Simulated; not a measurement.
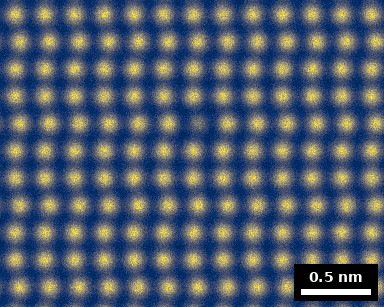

Z-contrast image of Te (P3_221, No. 154) along [210]. Simulation: incoherent imaging, intensity Z^1.7 per atom, probe width 1.19 Å, thin sample. The probe carries 15 % of its weight in a tail 2.5 times as wide. Shot noise was added.

The sample is 2 repeats (15.0 Å) thick. One point defect was put into the perfect crystal, without relaxing the atoms around it. Brightness is counted from the darkest point of the image. Host structure: the geometry relaxed with DFT PBEsol, scalar-relativistic, plane waves, PAW.

Question: Where is the defect (in Å from the left and the top edge), and what does its contrast suggest?

Answer: At about 14 Å from the left and 9 Å from the top. The column is dimmer, which points to a vacancy or a lighter atom. The column holds 2 atoms (Te) through the sample, and one Te atom is replaced by S, so its peak drops to about 55 % of that of its equals.

Cost: the PBEsol cell relaxation behind this (3 atoms in its input) took 41 s (wall time) on one thread (processor not recorded). The program was a development build.
